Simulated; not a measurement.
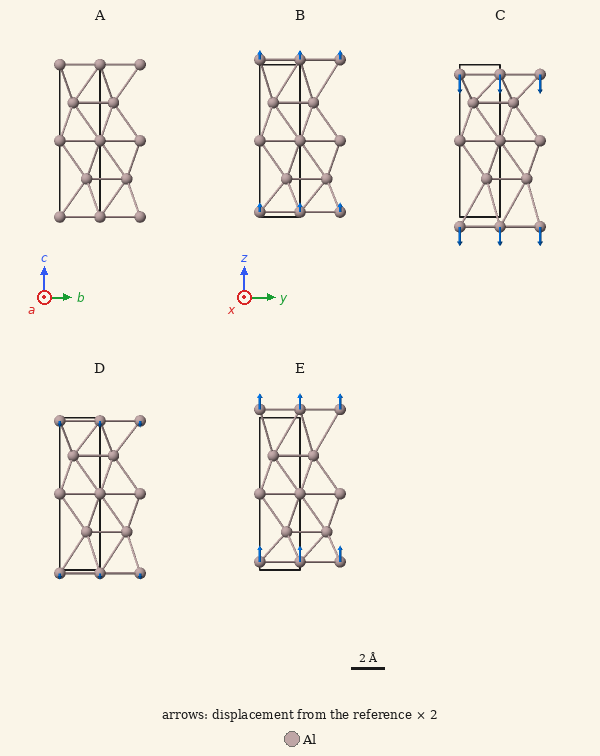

Energy scan for a crystal of Al (P6_3/mmc), in which an Al atom (one in each cell of 4 atoms) is moved along Cartesian [0 0 1], all else fixed. Style: ball-and-stick. Shown: the cell of the calculation, repeated 2 × 2 × 1 with one cell outlined, along the a axis. Blue arrows: displacements from the reference.

All numbers below come from DFT PBEsol, scalar-relativistic, plane waves, PAW. Set-up: plane-wave cutoff 420 eV; k-point mesh 18 × 18 × 6; occupations gaussian; smearing width 0.15 eV; no spin polarisation. Energies (free energies at the smearing named) are counted from the relaxed crystal.

Order these geometries by energy, lowest first.

Lowest first: A (the displacement 0.00 Å, 0 meV/cell), D (the displacement −0.20 Å, 103 meV/cell), B (the displacement 0.30 Å, 239 meV/cell), E (the displacement 0.50 Å, 731 meV/cell), C (the displacement −0.60 Å, 1118 meV/cell). Over the whole scan: of the computed points the lowest is at the displacement 0.00 Å, 0 meV/cell. The end points stand at 1118 meV/cell (−0.60 Å) and 1118 meV/cell (0.60 Å). A fit over the points gives a curvature at zero of about 5.1 eV/Å². The well is symmetric. At the highest point the shortest interatomic distance is 2.38 Å, against 2.84 Å in the reference. The distortion takes the space group from P6_3/mmc to P3m1.

Time and hardware: 7 of the runs behind this (PBEsol single point; inputs of 4 atoms) took 15 to 38 s of wall time each (median 27 s), on one thread of Intel Xeon at 2.5 GHz (Skylake/Cascade Lake). Launch command: `dft run input.yaml --threads 1 --pin off --max-ram 2560MiB --backend cpu --events-out ev --progress --plain --runs-dir out`. The hosts were shared, and the program was a development build.
